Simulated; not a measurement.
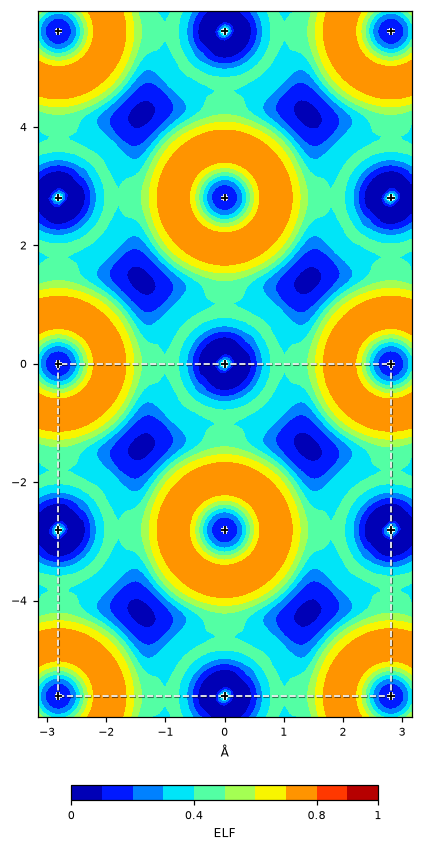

The electron localisation function on a plane through atoms (crosses mark nuclei in the plane).

Level of theory: Kohn-Sham DFT of a periodic cell, HSE06 form with a typed share of exact exchange, built-in PAW.

Candidates:
A. GeSe, a = 5.62 Å, b = 5.62 Å, c = 5.62 Å, α = 90.00°, β = 90.00°, γ = 90.00°. Space group Fm-3m; a cell that goes back to a database of computed crystals (as listed there, or changed since), not necessarily the ambient phase.
B. AgCl, a = 5.47 Å, b = 5.47 Å, c = 5.47 Å, α = 90.00°, β = 90.00°, γ = 90.00°. Space group Fm-3m; computed pressure about 4 GPa in this cell.
C. InTe, a = 6.16 Å, b = 6.16 Å, c = 6.16 Å, α = 90.00°, β = 90.00°, γ = 90.00°. Space group Fm-3m.

Question: Which system is this?

Answer: Candidate A: GeSe on the (010) plane of the conventional cell, which holds Se and Ge. Ge–Se (2.81 Å): the ELF is about 0.50 at the midpoint.

Run times: 3 timed runs behind this (inputs of 2 atoms) needed 6 to 9.8 s of wall time each, on 2 threads of Arm Neoverse V2. The hosts were shared, so the times are rough. The program was a development build.
